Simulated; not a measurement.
# Band-structure calculation of CdS

CdS (F-43m, 2 atoms in the cell), computed with DFT, PBE with spin-orbit coupling, plane waves, PAW.

The structure derives from an entry of the Crystallography Open Database. The geometry comes from this level: r2SCAN.

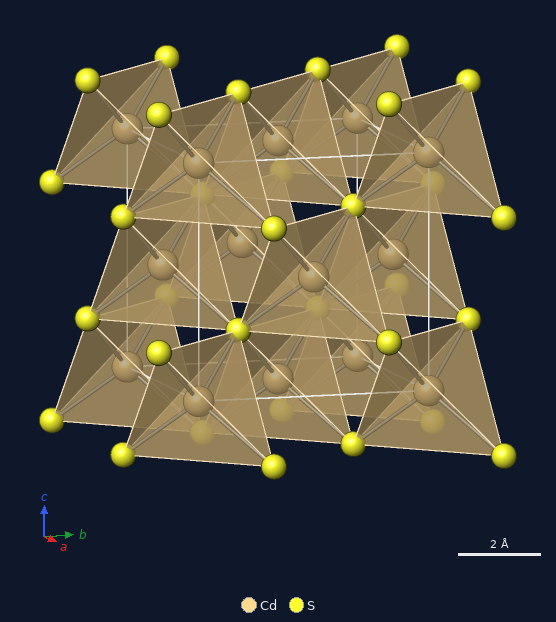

Fig. 1: The input geometry (polyhedral view of the cell 4 times as large as that of the calculation, set on its symmetry axes, seen slightly off an axis; polyhedra are completed across the faces of the cell).

**Summary**

- outcome: converged
- space group (tolerance 0.01 Å): F-43m (216)
- electrons treated: 26
- free energy: −9160.5173 eV
- Fermi energy: 7.149 eV
- gap on the k-point mesh: 1.08 eV
- net moment of the cell: 0.00 μB
- integrated absolute moment: 0.00 μB
- pressure: 1.33 GPa
- largest force (length of the vector): under 0.001 eV/Å
- hardware: 2 threads of an Arm (aarch64) CPU, shared host
- wall time: 14 s (CPU time 26 s)
- peak memory: 0.47 GiB

**Input file**
```yaml
crystal:
  lattice:
    - [0.0, 2.9392138922, 2.9392138922]
    - [2.9392138922, 0.0, 2.9392138922]
    - [2.9392138922, 2.9392138922, 0.0]
  atoms:
    - { symbol: Cd, position: [0.0, 0.0, 0.0] }
    - { symbol: S, position: [0.25, 0.25, 0.25] }
kpoints:
  mp_grid: { grid: [8, 8, 8] }
  band_path:
    path:
      - [0.0, 0.0, 0.0]
      - [-0.5, -0.5, 0.0]
      - [-0.375, -0.375, 0.25]
      - [-0.375, 0.0, 0.375]
      - [0.0, 0.0, 0.5]
      - [-0.5, -0.25, 0.25]
    npoints: 1
hamiltonian:
  xc: pbe
scf:
  occupations: { method: fermi_dirac, width: 0.02 }
  n_extra_bands: 8
magnetization:
  noncollinear: true
  spin_orbit: true
output:
  forces: true
  stress: true
  eigenvalues: true
  write_density: true
  write_potential: true
  elf: true
  volumetric_format: npy
```

Command:
```bash
dft run input.yaml --threads 2 --pin off --max-ram 2211MiB --backend cpu --events-out ev --progress --plain --runs-dir out
```

**What the program printed**
```
scf.n_extra_bands = 8 over 26 filled bands (N_el = 26.0): the run solves 34 bands
Engine: dft, aarch64-unknown-linux-gnu
Pseudopotentials: kind: paw_fr
Pseudopotential: Cd, paw_fr, valence charge 20, recommended cutoff 420 eV (normal), Cd.paw#standard-fr
Pseudopotential: S, paw_fr, valence charge 6, recommended cutoff 420 eV (normal), S.paw#standard-fr
Functional definition: PBE
  parameter kappa = 0.804
  parameter beta = 0.06672455060314922
  exchange = pbe_x(kappa = kappa, mu = beta*pi^2/3)
  correlation = pbe_c(beta = beta)
non-collinear run that drives no moment, with spin-orbit: no starting moment large enough to seed its density (crystal.atoms[].spin), no starting occupations that ask for one, no magnetisation constraint and no magnetic field, so the semilocal B_xc is pinned to zero
Crystal: 2 atoms, lattice volume = 50.784 Å³
Basis set: ecut = 420 eV, 965 PW (Γ), exchange–correlation on 60×60×60 points (8 copies of the dense FFT grid, shifted against one another)
Bands: 34, of which v1, the nominal top of the filled ones, is band 26 counted from 1 (25 counted from 0)
Symmetry: 24 space group operations + 24 with time reversal
Magnetic group: BNS 216.75 (UNI 1577), of the structure as read, at distance tolerance 3.7e-5 Å
k-points: 29 of 512 (time reversal used)
Projection manifold: j_resolved (fully-relativistic pseudo-atomic orbitals)
Non-local potential: Cd, projectors of the file, l = 0: 3, l = 1: 4, l = 2: 4, l = 3: 2
Non-local potential: S, projectors of the file, l = 0: 2, l = 1: 4, l = 2: 4
PAW form: soft (Blöchl's): semilocal exchange-correlation on the pseudo side does not see the compensation charge
PAW one-centre angular grid: Cd, 590 points (default); XC on 64 Gauss nodes
PAW one-centre angular grid: S, 110 points (default); XC on 64 Gauss nodes
Initial density: superposition of atomic densities (chi_scale 0.1, normalization cell, long waves kept (reshape's long-wave potential 0.00 eV rms))
Initial wavefunctions: pseudopotential atomic-orbital guess
Functional: x = pbe(κ = 0.804, μ = 0.2195149727645171), c = pbe(β = 0.06672455060314922)
SCF iter   1: F=—  HF=-9160.598770 eV  |F-HF|=—  |Δ(HF+E_count)|=         —  Δρ=2.94e-2  dr2=3.78e-1  dr2_m=0.00e0 (ungated)  ethr=3.10e-3  |M|=0.00e0 ∫|m|=0.00e0 μB  |m|>n=0.0e0 m-floor=0.0e0 τ_xc=0.0e0  β_m=0.30  ⟨swp⟩=8.7  Hψ=5332  notcnv=0
preconditioner: auto → none  [insulator: Δε(μ)=1.296 eV  Ē_g=12.498 eV  σ=0.020 eV  W_gap=1.00  n_scr=14 (ndim 8)  ℏωp=22.1 eV  f_vac=0.081  D(μ)=0.00/eV (n_scr^D=0)  ε∞_Penn≈4.1]
SCF iter   2: F=—  HF=-9160.522368 eV  |F-HF|=—  |Δ(HF+E_count)|=   7.64e-2  Δρ=1.61e-2  dr2=8.74e-2  dr2_m=0.00e0 (ungated)  ethr=1.45e-3  |M|=0.00e0 ∫|m|=0.00e0 μB  |m|>n=0.0e0 m-floor=0.0e0 τ_xc=0.0e0  β_m=0.42  ⟨swp⟩=3.0  Hψ=1802  notcnv=0  defer=108
SCF iter   3: F=—  HF=-9160.515977 eV  |F-HF|=—  |Δ(HF+E_count)|=   6.39e-3  Δρ=6.00e-3  dr2=9.31e-3  dr2_m=0.00e0 (ungated)  ethr=3.36e-4  |M|=0.00e0 ∫|m|=0.00e0 μB  |m|>n=0.0e0 m-floor=0.0e0 τ_xc=0.0e0  β_m=0.58  ⟨swp⟩=3.0  Hψ=1514  notcnv=0  defer=108
SCF iter   4: F=—  HF=-9160.517327 eV  |F-HF|=—  |Δ(HF+E_count)|=   1.35e-3  Δρ=7.06e-4  dr2=2.84e-4  dr2_m=0.00e0 (ungated)  ethr=3.58e-5  |M|=0.00e0 ∫|m|=0.00e0 μB  |m|>n=0.0e0 m-floor=0.0e0 τ_xc=0.0e0  β_m=0.49  ⟨swp⟩=2.1  Hψ=1178  notcnv=0  defer=108
SCF iter   5: F=—  HF=-9160.517255 eV  |F-HF|=—  |Δ(HF+E_count)|=   7.16e-5  Δρ=2.74e-4  dr2=1.69e-5  dr2_m=0.00e0 (ungated)  ethr=1.09e-6  |M|=0.00e0 ∫|m|=0.00e0 μB  |m|>n=0.0e0 m-floor=0.0e0 τ_xc=0.0e0  β_m=0.67  ⟨swp⟩=2.0  Hψ=1367  notcnv=0  defer=108
SCF iter   6: F=—  HF=-9160.517280 eV  |F-HF|=—  |Δ(HF+E_count)|=   2.43e-5  Δρ=4.93e-5  dr2=8.24e-7  dr2_m=0.00e0 (ungated)  ethr=6.49e-8  |M|=0.00e0 ∫|m|=0.00e0 μB  |m|>n=0.0e0 m-floor=0.0e0 τ_xc=0.0e0  β_m=0.84  ⟨swp⟩=2.3  Hψ=1376  notcnv=0  defer=108
SCF iter   7: F=-9160.517280 eV  HF=-9160.517280 eV  |F-HF|=6.24e-9  |Δ(HF+E_count)|=   7.71e-7  Δρ=3.52e-6  dr2=6.68e-9  dr2_m=0.00e0 (ungated)  ethr=3.85e-10  |M|=0.00e0 ∫|m|=0.00e0 μB  |m|>n=0.0e0 m-floor=0.0e0 τ_xc=0.0e0  ⟨swp⟩=13.3  Hψ=6996  notcnv=0
SCF 1 converged in 7 iterations: F = -9160.517280 eV  dr2 = 6.68e-9
  greatest PAW one-centre occupation: 1.000 electrons in one spin orbital (limit 2), on the Cd atom at site 0 (counted from 0), in its partial waves of l = 0
```

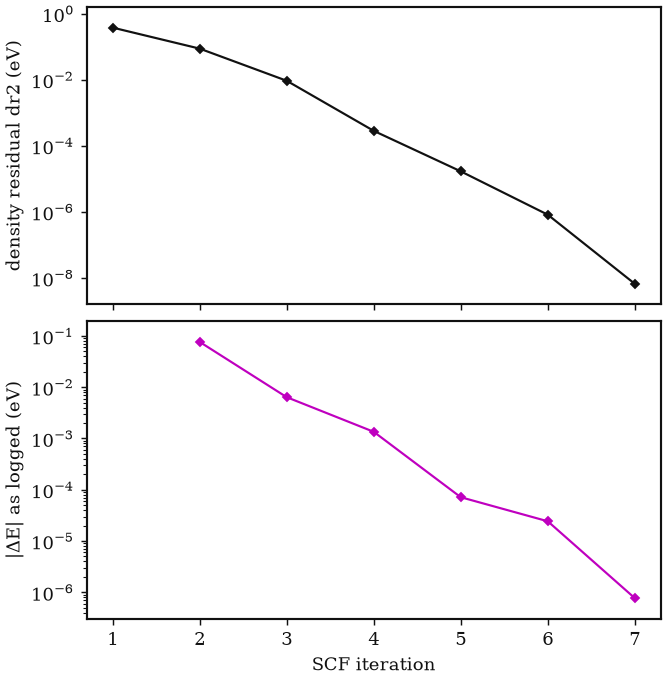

Fig. 2: Convergence of the self-consistent field: density residual dr2 and size of the energy change against the SCF iteration. The residual falls at every step.

```
NSCF: frozen V_eff on 6 k-points
SCF converged after 7 iterations
Magnetization: |M| = 0.0000 μB,  M = (+0.0000, +0.0000, +0.0000) μB
Absolute magnetization: 0.0000 μB (∫|m|)
  site 0: m = (+0.0000, +0.0000, +0.0000) μB, |m| = 0.0000 μB  (R = 1.05 Å)
  site 1: m = (+0.0000, +0.0000, +0.0000) μB, |m| = 0.0000 μB  (R = 1.05 Å)
Free energy (F): -9160.517280 eV
Harris-Foulkes:  -9160.517280 eV  (|F-HF|=6.24e-9)
Internal energy: -9160.517280 eV  (E = F + TS)
E sigma→0 (E₀):  -9160.517280 eV
Fermi energy:    7.149108 eV
--- Per-component energies (eV) ---
  E_band       = -514.327842
  E_kinetic    = 611.527396
  E_local      = -4045.490131  (includes V_loc(G=0)·N_el)
  E_nonlocal   = 60.310395
  E_hartree    = 1856.356629
  E_xc         = -273.756437
  E_vxc        = -308.923850  (∫ρ·V_xc dr)
  E_paw        = -4685.387620  (= ΣΔE_a)
  E_vpaw       = -544.463270  (= ΣTr[D̂ρ^β])
  E_aug_tail   = 0.000016  (compensation charges beyond the density's cutoff)
  E_ewald      = -2684.077528
  E_smearing   = -0.000000  (= −TS)
  E_closure    = 0.000000  (closes the sum)
  Σ components = -9160.517280   (vs F -9160.517280, Δ=0.00e0)
--- Forces (eV/Å), atoms counted from 1 ---
  atom   1  Cd     0.00000000    -0.00000000    -0.00000000
  atom   2  S     -0.00000000     0.00000000     0.00000000
  max |Σ_I F_I| component: 1.39e-16 eV/Å
--- Stress (GPa, compression-positive) ---
        1.328929       0.000000      -0.000000
        0.000000       1.328929       0.000000
       -0.000000       0.000000       1.328929
  P = ⅓ Tr σ = 1.3289 GPa (13.289 kbar)
--- Band table (eV; the first three rows and the last of 29) ---
  k-point 0: bands = ["-94.6431", "-94.6431", "-59.7619", "-59.7619", "-53.9450", "-53.9450", "-53.9450", "-53.9450", "-5.6410", "-5.6410", "-1.3188", "-1.3188", "-1.3188", "-1.3188", "-0.8120", "-0.8120", "-0.4614", "-0.4614", "-0.4614", "-0.4614", "6.5559", "6.5559", "6.6017", "6.6017", "6.6017", "6.6017", "7.6813", "7.6813", "12.8297", "12.8297", "13.2450", "13.2450", "13.2450", "13.2450"]
  k-point 1: bands = ["-94.6431", "-94.6431", "-59.7619", "-59.7619", "-53.9451", "-53.9451", "-53.9450", "-53.9450", "-5.5819", "-5.5819", "-1.3244", "-1.2938", "-1.2761", "-1.2761", "-0.7803", "-0.7803", "-0.4701", "-0.4638", "-0.4638", "-0.4291", "5.5801", "5.5801", "6.4533", "6.4533", "6.4753", "6.4977", "8.5148", "8.5148", "12.7739", "12.7739", "13.2307", "13.2307", "13.4347", "13.4359"]
  k-point 2: bands = ["-94.6431", "-94.6431", "-59.7619", "-59.7619", "-53.9453", "-53.9453", "-53.9451", "-53.9451", "-5.4387", "-5.4387", "-1.3113", "-1.2677", "-1.1473", "-1.1473", "-0.7018", "-0.7018", "-0.4448", "-0.4365", "-0.4365", "-0.3860", "4.1536", "4.1536", "6.1877", "6.1877", "6.2106", "6.2415", "9.3133", "9.3133", "12.8120", "12.8120", "13.4918", "13.4918", "13.7177", "13.7212"]
  k-point 28: bands = ["-94.6431", "-94.6431", "-59.7621", "-59.7621", "-53.9455", "-53.9454", "-53.9454", "-53.9453", "-5.1151", "-5.1119", "-1.1462", "-1.1409", "-1.0934", "-0.7673", "-0.5798", "-0.5067", "-0.3994", "-0.3659", "0.0318", "0.1753", "2.7867", "2.8144", "4.3778", "4.4604", "4.4717", "4.4983", "11.8920", "11.9276", "12.0031", "12.0324", "13.6476", "13.8574", "14.5981", "14.6467"]
```

**File rho_z.tsv**
```
# z_ang	rho[e/angstrom^3]	m_x[e/angstrom^3]	m_y[e/angstrom^3]	m_z[e/angstrom^3]	m_norm[e/angstrom^3]
# format = dft-planar-average/11
# lattice	0.000000000	2.939213892	2.939213892
# lattice	2.939213892	0.000000000	2.939213892
# lattice	2.939213892	2.939213892	0.000000000
# sites	2
# site	48	0.000000000	0.000000000	0.000000000
# site	16	1.469606946	1.469606946	1.469606946
0.000000	1.498356e0	0.000000e0	0.000000e0	0.000000e0	0.000000e0
0.138556	1.462790e0	0.000000e0	0.000000e0	0.000000e0	0.000000e0
0.277112	1.310269e0	0.000000e0	0.000000e0	0.000000e0	0.000000e0
0.415668	1.089135e0	0.000000e0	0.000000e0	0.000000e0	0.000000e0
0.554223	8.558252e-1	0.000000e0	0.000000e0	0.000000e0	0.000000e0
0.692779	6.538513e-1	0.000000e0	0.000000e0	0.000000e0	0.000000e0
0.831335	5.039875e-1	0.000000e0	0.000000e0	0.000000e0	0.000000e0
0.969891	4.060092e-1	0.000000e0	0.000000e0	0.000000e0	0.000000e0
1.108447	3.472122e-1	0.000000e0	0.000000e0	0.000000e0	0.000000e0
1.247003	3.117352e-1	0.000000e0	0.000000e0	0.000000e0	0.000000e0
1.385559	2.862497e-1	0.000000e0	0.000000e0	0.000000e0	0.000000e0
1.524115	2.615954e-1	0.000000e0	0.000000e0	0.000000e0	0.000000e0
1.662670	2.330343e-1	0.000000e0	0.000000e0	0.000000e0	0.000000e0
1.801226	2.003459e-1	0.000000e0	0.000000e0	0.000000e0	0.000000e0
1.939782	1.665920e-1	0.000000e0	0.000000e0	0.000000e0	0.000000e0
2.078338	1.356291e-1	0.000000e0	0.000000e0	0.000000e0	0.000000e0
2.216894	1.101716e-1	0.000000e0	0.000000e0	0.000000e0	0.000000e0
2.355450	9.128688e-2	0.000000e0	0.000000e0	0.000000e0	0.000000e0
2.494006	7.896628e-2	0.000000e0	0.000000e0	0.000000e0	0.000000e0
2.632562	7.316627e-2	0.000000e0	0.000000e0	0.000000e0	0.000000e0
2.771117	7.468620e-2	0.000000e0	0.000000e0	0.000000e0	0.000000e0
2.909673	8.588269e-2	0.000000e0	0.000000e0	0.000000e0	0.000000e0
3.048229	1.124071e-1	0.000000e0	0.000000e0	0.000000e0	0.000000e0
3.186785	1.659718e-1	0.000000e0	0.000000e0	0.000000e0	0.000000e0
3.325341	2.642944e-1	0.000000e0	0.000000e0	0.000000e0	0.000000e0
3.463897	4.240875e-1	0.000000e0	0.000000e0	0.000000e0	0.000000e0
3.602453	6.488847e-1	0.000000e0	0.000000e0	0.000000e0	0.000000e0
3.741009	9.187476e-1	0.000000e0	0.000000e0	0.000000e0	0.000000e0
3.879564	1.188707e0	0.000000e0	0.000000e0	0.000000e0	0.000000e0
4.018120	1.399409e0	0.000000e0	0.000000e0	0.000000e0	0.000000e0
```

**File v_z.tsv**
```
# z_ang	v_es[eV]	v_tot[eV]	b_x[eV]	b_y[eV]	b_z[eV]
# format = dft-planar-average/11
# xc	pbe
# density_cutoff_ev	1680
# datasets	Cd=:simpson_from_first_knot:soft	S=:simpson_from_first_knot:soft
# lattice	0.000000000	2.939213892	2.939213892
# lattice	2.939213892	0.000000000	2.939213892
# lattice	2.939213892	2.939213892	0.000000000
# sites	2
# site	48	0.000000000	0.000000000	0.000000000
# site	16	1.469606946	1.469606946	1.469606946
0.000000	2.503689e0	-9.045596e0	0.000000e0	0.000000e0	0.000000e0
0.138556	1.794410e0	-1.003996e1	0.000000e0	0.000000e0	0.000000e0
0.277112	1.055432e0	-1.089636e1	0.000000e0	0.000000e0	0.000000e0
0.415668	4.539637e-1	-1.148574e1	0.000000e0	0.000000e0	0.000000e0
0.554223	1.789710e-1	-1.167540e1	0.000000e0	0.000000e0	0.000000e0
0.692779	3.103046e-1	-1.140962e1	0.000000e0	0.000000e0	0.000000e0
0.831335	7.996018e-1	-1.069823e1	0.000000e0	0.000000e0	0.000000e0
0.969891	1.539974e0	-9.617061e0	0.000000e0	0.000000e0	0.000000e0
1.108447	2.412161e0	-8.304904e0	0.000000e0	0.000000e0	0.000000e0
1.247003	3.306582e0	-6.891370e0	0.000000e0	0.000000e0	0.000000e0
1.385559	4.191365e0	-5.443008e0	0.000000e0	0.000000e0	0.000000e0
1.524115	5.178087e0	-3.892299e0	0.000000e0	0.000000e0	0.000000e0
1.662670	6.367988e0	-2.166330e0	0.000000e0	0.000000e0	0.000000e0
1.801226	7.678547e0	-3.516414e-1	0.000000e0	0.000000e0	0.000000e0
1.939782	8.890576e0	1.372377e0	0.000000e0	0.000000e0	0.000000e0
2.078338	9.797446e0	2.785874e0	0.000000e0	0.000000e0	0.000000e0
2.216894	1.033796e1	3.773099e0	0.000000e0	0.000000e0	0.000000e0
2.355450	1.058795e1	4.410033e0	0.000000e0	0.000000e0	0.000000e0
2.494006	1.062452e1	4.708189e0	0.000000e0	0.000000e0	0.000000e0
2.632562	1.047613e1	4.652625e0	0.000000e0	0.000000e0	0.000000e0
2.771117	1.015257e1	4.348844e0	0.000000e0	0.000000e0	0.000000e0
2.909673	9.608494e0	3.690821e0	0.000000e0	0.000000e0	0.000000e0
3.048229	8.826747e0	2.508183e0	0.000000e0	0.000000e0	0.000000e0
3.186785	7.899137e0	9.644266e-1	0.000000e0	0.000000e0	0.000000e0
3.325341	6.946990e0	-6.996250e-1	0.000000e0	0.000000e0	0.000000e0
3.463897	6.049093e0	-2.361942e0	0.000000e0	0.000000e0	0.000000e0
3.602453	5.228051e0	-3.939244e0	0.000000e0	0.000000e0	0.000000e0
3.741009	4.477387e0	-5.410793e0	0.000000e0	0.000000e0	0.000000e0
3.879564	3.785079e0	-6.767022e0	0.000000e0	0.000000e0	0.000000e0
4.018120	3.143999e0	-7.968569e0	0.000000e0	0.000000e0	0.000000e0
```

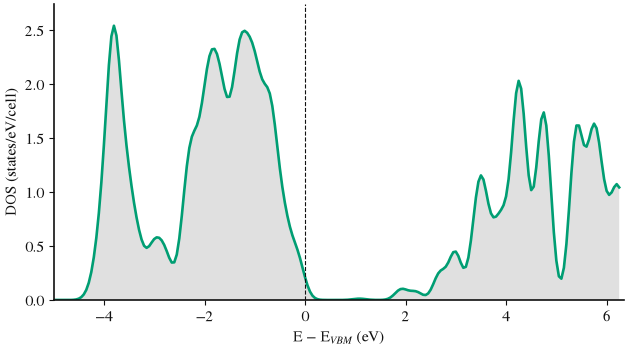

Fig. 3: Density of states (the curve is built from the levels of the k mesh with Gaussians 0.3 eV wide, which also blur the band edges), with energies from the valence-band top. There is a gap of 1.08 eV on the k-point mesh. Small ripples come from the finite k-point mesh.

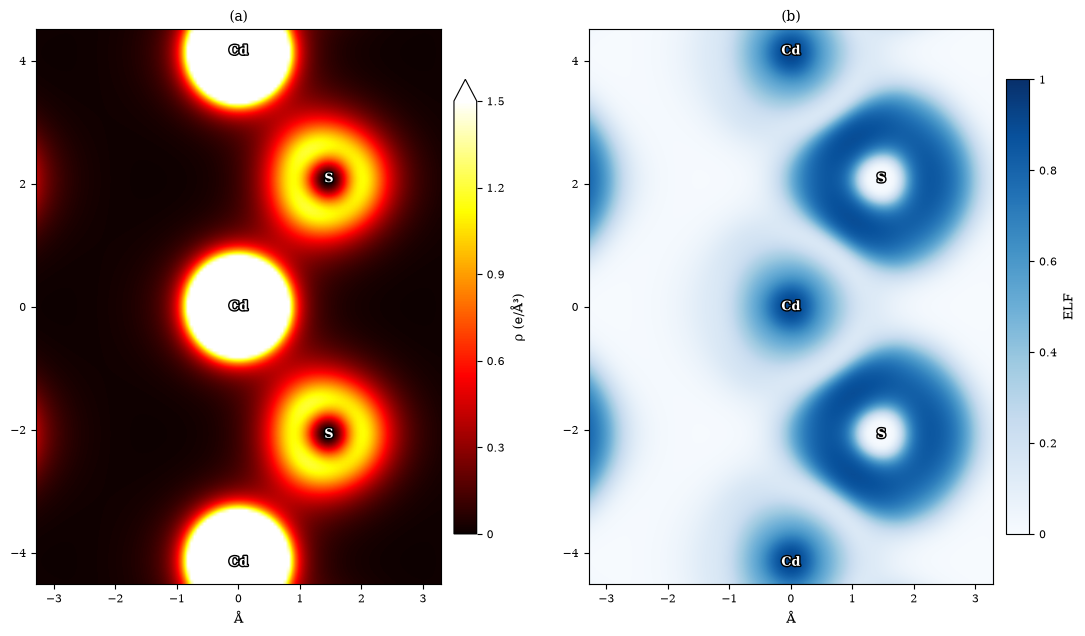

Fig. 4: (a) valence electron density; (b) ELF on the (101) plane of the conventional cell. The section cuts through Cd and S sites. Cd–S (2.55 Å): ρ is about 0.41 e/Å³ halfway; the ELF is about 0.30 at the midpoint. Away from the nuclei the density in this plane falls to 0.01 e/Å³ at its lowest. The strong features right at Cd lie inside the PAW spheres (semicore, d or f shells) and say nothing about bonding. The fields are those of the smooth PAW valence density.

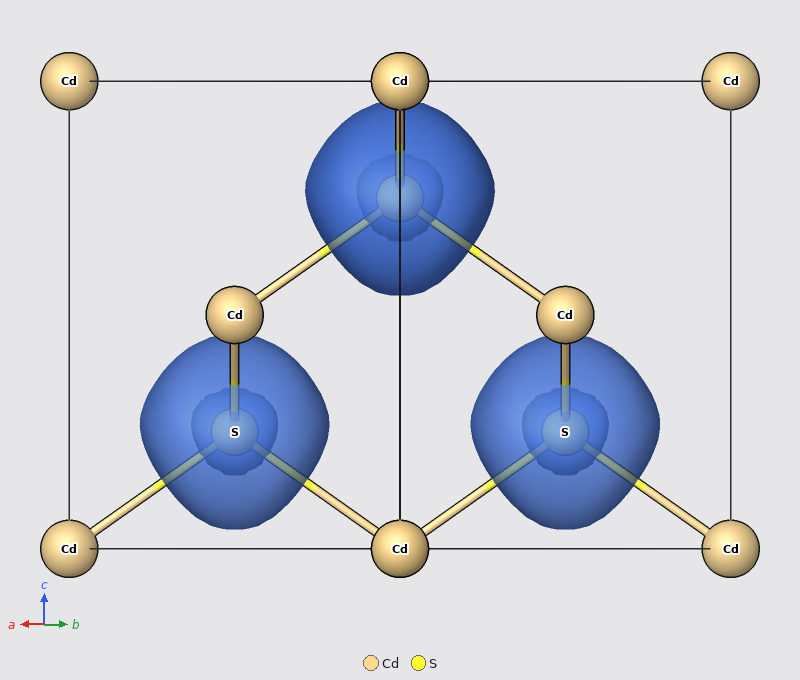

Fig. 5: Isosurface of the ELF at 0.7 (blue), seen along [110]. Only the valence region is drawn (cores and ρ < 0.01 e/Å³ removed). Sticks mark near contacts. The outline is the cell set on symmetry axes. Values along some short contacts: Cd–S (2.55 Å): the ELF is about 0.30 at the midpoint.
